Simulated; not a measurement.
Take the following structure.

```
CELL_PARAMETERS angstrom
3.95462 0.00000 0.00000
0.00000 3.95462 0.00000
0.00000 0.00000 3.95462
ATOMIC_POSITIONS crystal
Na 0.00000 0.00000 0.00000
Mg 0.50000 0.50000 0.50000
F 0.50000 0.50000 0.00000
F 0.00000 0.50000 0.50000
F 0.50000 0.00000 0.50000
```

Question: What would you see if this were drawn?

Answer: The material is NaMgF₃. Space group Pm-3m (No. 221), lattice primitive cubic. It adopts the structure known as cubic perovskite. Counting shared atoms by their share gives 1 Na, 1 Mg, 3 F, or 5 atoms. The polyhedra are MgF6 octahedra; they share corners. The neighbours of Na are twelve F in a cuboctahedral arrangement at 2.80 Å. Mg is coordinated by six F in an octahedral arrangement at 1.98 Å. Around each F lie four Na and two Mg in a distorted octahedral arrangement (2.80 Å to Na, 1.98 Å to Mg). The bonds build a three-dimensional framework.

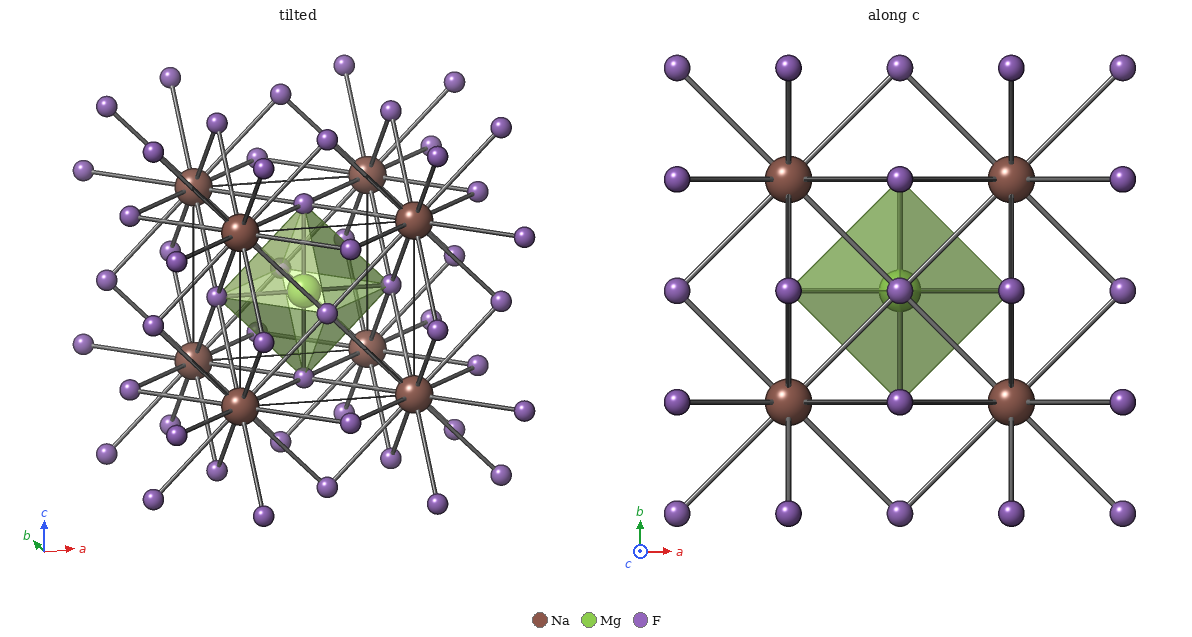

Polyhedral drawing of the structure, looking slightly off an axis and along the c axis. Atoms at the boundary of the conventional unit cell (the box) are drawn once for each face, edge or corner they touch. Some atoms of the next cells are drawn as well. Colours: sodium brown, magnesium green, fluorine purple.

The structure comes from a measured structure from the Crystallography Open Database. Earlier steps of the study may have refined or changed the cell and positions. It was run through an electronic-structure code as a DFT input.

Cost: the PBE single point behind this (5 atoms in its input) took 24 s on one thread of Arm Neoverse V2. The command was `dft run input.yaml --threads 1 --pin off --max-ram 2560MiB --backend cpu --events-out ev --progress --plain --runs-dir out`. The host was shared, and the program was a development build.
